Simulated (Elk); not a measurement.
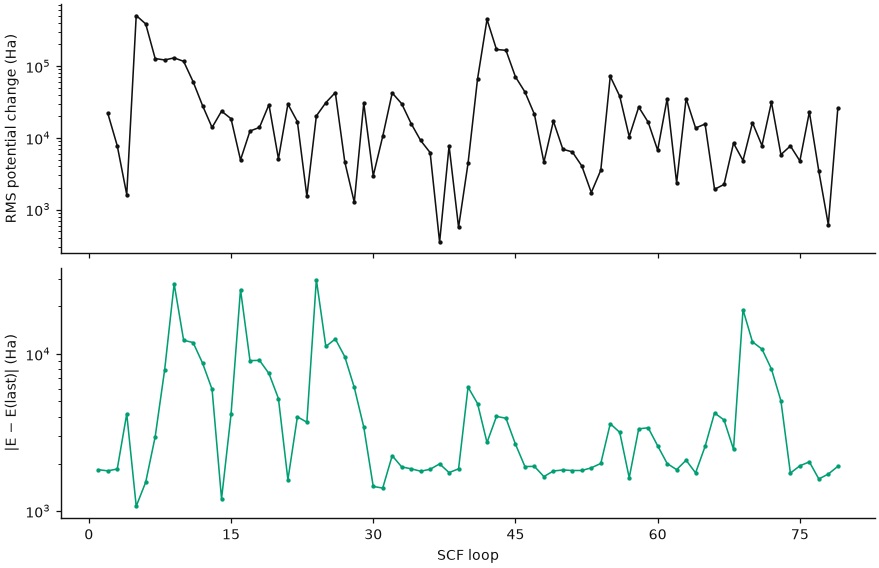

The plot shows the SCF loops of a calculation: RMS potential change, distance of the total energy from its last value. The target for the potential change is 0.6 Ha, and the program also tests an averaged energy change.

- system: YbO (Fm-3m, 2 atoms in the cell)
- method: Elk 11.2.3, patched build, DFT, TB-mBJ exchange potential with LDA correlation, all-electron APW+lo, Dirac cores, scalar-relativistic bands with second-variational spin-orbit coupling; R·Gmax 8, smearing of 0.027 eV, 10×10×10 k-mesh

Did the calculation converge?

The run gave up at step 80 without converging. The potential change wanders between about 600 and 3 × 10⁴ over the last 15 steps, with no lasting fall.

What is the potential change at the start and at the end?

It starts near 2.2 × 10⁴ and ends near 2.6 × 10⁴ Ha.

Cost: the Elk run behind this (2 atoms in its input) lasted 11 min of wall time on one thread of Arm Neoverse V2. The command was `OMP_NUM_THREADS=1 elk`. The host was shared, so the time is rough.
